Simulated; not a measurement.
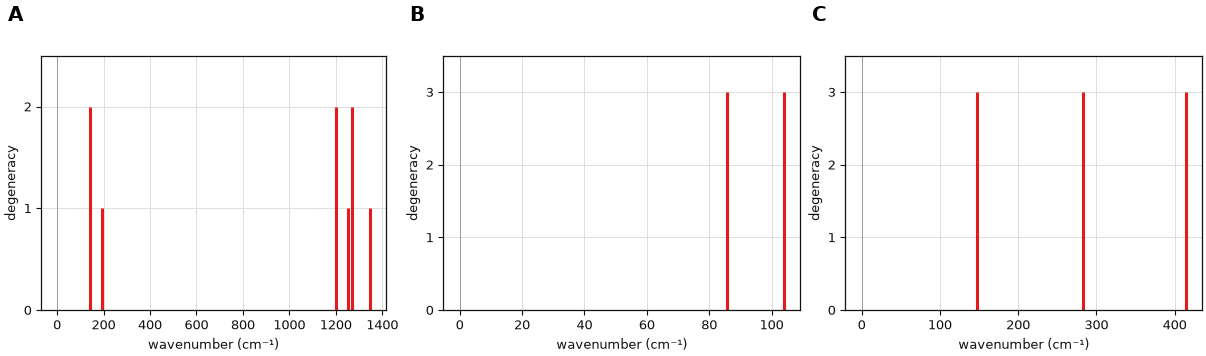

Each panel shows the zone-centre optical phonon frequencies (the three acoustic modes are left out) for one of these solids: LiZn, Fd-3m (No. 227), 13.9 Å³/atom; Sb₂Au, Fm-3m (No. 225), 25.9 Å³/atom; ZrH, P4_2/mmc (No. 131), 12.7 Å³/atom.

Computed with an electronic-structure code: harmonic phonon frequencies at the zone centre with atoms at rest in the given cell, without the long-range term of polar modes, the three translations left out, imaginary frequencies are negative; plane waves with PAW datasets, Γ-centred k mesh. Level: PBEsol, no spin polarisation.

Which panel belongs to which solid?

A is ZrH (modes from 142.6 to 1346.8 cm⁻¹); B is Sb₂Au (modes from 85.6 to 104.0 cm⁻¹); C is LiZn (modes from 147.3 to 414.6 cm⁻¹).

For LiZn, limits of the calculation: metal sensitive to the k mesh.

For Sb₂Au, limits of the calculation: metal sensitive to the k mesh.

For ZrH, limits of the calculation: metal sensitive to the k mesh.

Time and hardware: 3 timed runs behind this (PBEsol phonon) needed 63 s to 2.1 min of wall time each, on one thread of Arm Neoverse V1 or Arm Neoverse V2. The hosts were shared with other jobs. The program was a development build.
